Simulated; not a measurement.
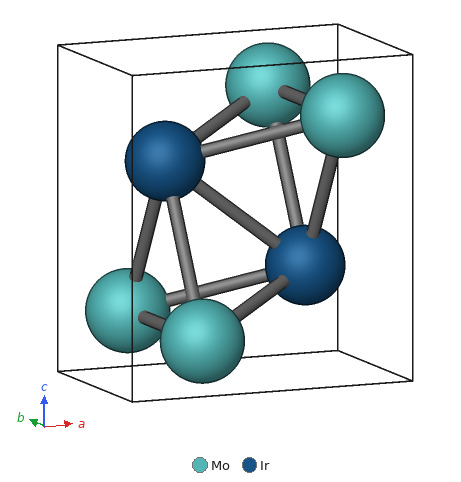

Structure drawing (ball-and-stick), viewed slightly off an axis. One conventional unit cell is framed, with atoms on its boundary repeated. Cell: a = 4.43 Å, b = 2.76 Å, c = 4.82 Å, α = 90.00°, β = 90.00°, γ = 90.00°.

Provenance: a structure as deposited in the Crystallography Open Database. Earlier steps of the study may have refined or changed the cell and positions. It was run through an electronic-structure code as a DFT input.

Q: Notes on the structure:

A: Chemical formula MoIr. The symmetry is that of Pmma (No. 51), on a primitive orthorhombic lattice. Atoms per cell: 4 (2 Mo, 2 Ir). Mo is surrounded by eight Ir and four Mo in an anticuboctahedral arrangement (about 2.7 to 2.8 Å to Ir, 2.8 Å to Mo). Around each Ir lie eight Mo and four Ir in an anticuboctahedral arrangement (about 2.7 to 2.8 Å to Mo, 2.8 Å to Ir). The bonds build a three-dimensional framework.

All computed values are from the program, DFT r2SCAN, scalar-relativistic, plane waves, PAW. Settings: E_cut = 500 eV, k-point mesh 10×16×10, Gaussian smearing of 0.1 eV, no spin polarisation.

Q: How large a gap does the method give, if there is one?

A: No gap: in this calculation bands cross the Fermi level.

Q: How charged are the atoms, by the Bader scheme?

A: Mo +0.86 e; Ir -0.86 e.

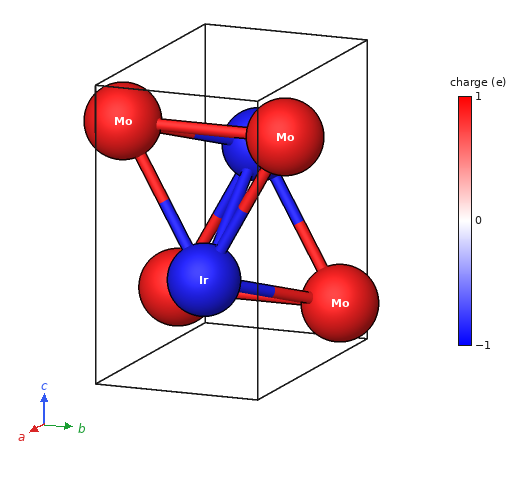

The atoms coloured by those charges. The run's cell of 4 atoms is drawn.

Q: Can this geometry be taken as optimised?

A: Yes. All forces vanish to within 0.01 eV/Å. The pressure is 0.0 GPa, close to zero.

The r2SCAN single point behind this (4 atoms in its input) took 2.7 min (wall time) on one thread (processor not recorded). The program was a development build.
